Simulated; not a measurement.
Cell and atoms:

```xyz
24
Lattice="2.4988 0.0000 0.0000 0.0000 4.1608 0.0000 0.0000 0.0000 26.5415" Properties=species:S:1:pos:R:3 pbc="T T T"
C     2.4988    3.8995    7.5000
C     2.4988    2.3417    7.5000
C     1.2494    1.8191    8.2213
C     1.2494    0.2613    8.2213
C     1.2494    3.8995    9.6640
C     1.2494    2.3417    9.6640
C     2.4988    1.8191   10.3854
C     2.4988    0.2613   10.3854
C     2.4988    3.8995   11.8281
C     2.4988    2.3417   11.8281
C     1.2494    1.8191   12.5494
C     1.2494    0.2613   12.5494
C     1.2494    3.8995   13.9921
C     1.2494    2.3417   13.9921
C     2.4988    1.8191   14.7135
C     2.4988    0.2613   14.7135
C     2.4988    3.8995   16.1561
C     2.4988    2.3417   16.1561
C     1.2494    1.8191   16.8775
C     1.2494    0.2613   16.8775
C     1.2494    3.8995   18.3202
C     1.2494    2.3417   18.3202
C     2.4988    1.8191   19.0415
C     2.4988    0.2613   19.0415
```

Q: Before looking at a picture, describe the arrangement of atoms.

A: The element is carbon. The cell holds 24 atoms. The coordination, counted out to bonding distance, is C 3 to 4 (mean 3.8). The contacts within bonding distance build C layers parallel to (001).

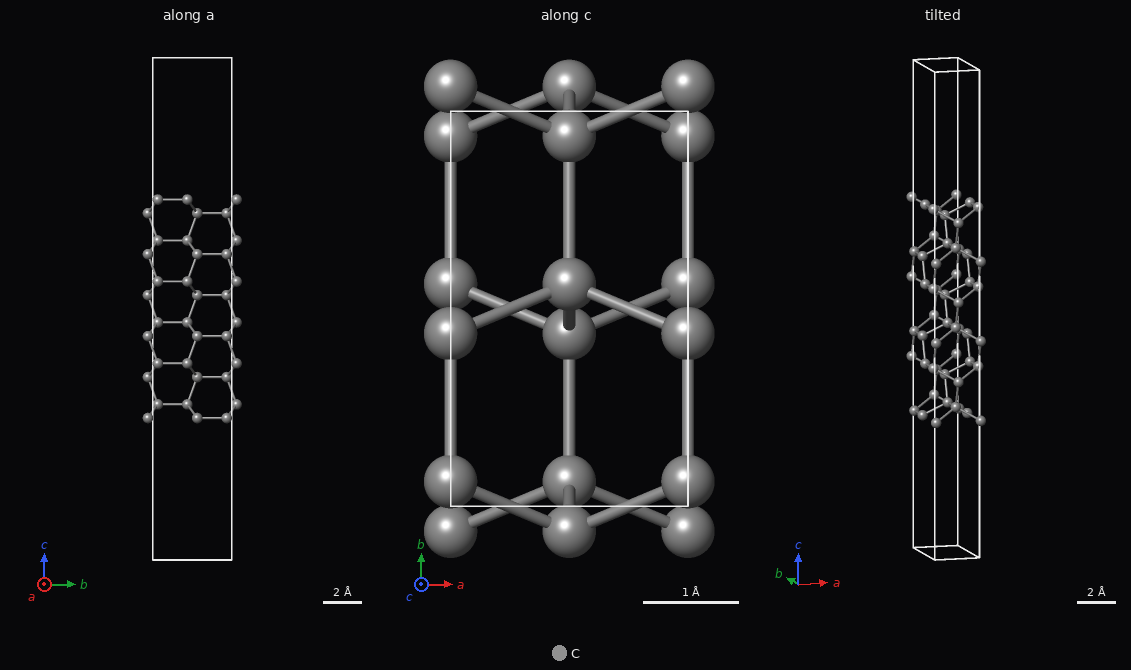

The crystal in a ball-and-stick representation, seen along the a axis, along the c axis and slightly off an axis. One simulation cell is framed, with atoms on its boundary repeated.

The cell started as an entry, possibly a prediction, of the Crystallography Open Database, from which, or from its relaxed cell, a slab was cut. Earlier steps of the study, as a rule a relaxation of our own, may have changed the cell and positions, so they can lie some per cent off the listed ones. It went into a calculation with the program.

At this level of theory the run's own cell isn't at rest (forces up to 6.0 eV/Å), so its distances can differ from those at equilibrium, the more so the softer the solid.

The PBEsol single point behind this (24 atoms in its input) took 40 s (wall time) on 2 threads of Arm Neoverse V2, with a peak memory of 0.72 GiB. Command: `dft run input.yaml --threads 2 --pin off --max-ram 5120MiB --backend cpu --events-out ev --progress --plain --runs-dir out`. The host was shared with other jobs. The program was a development build.
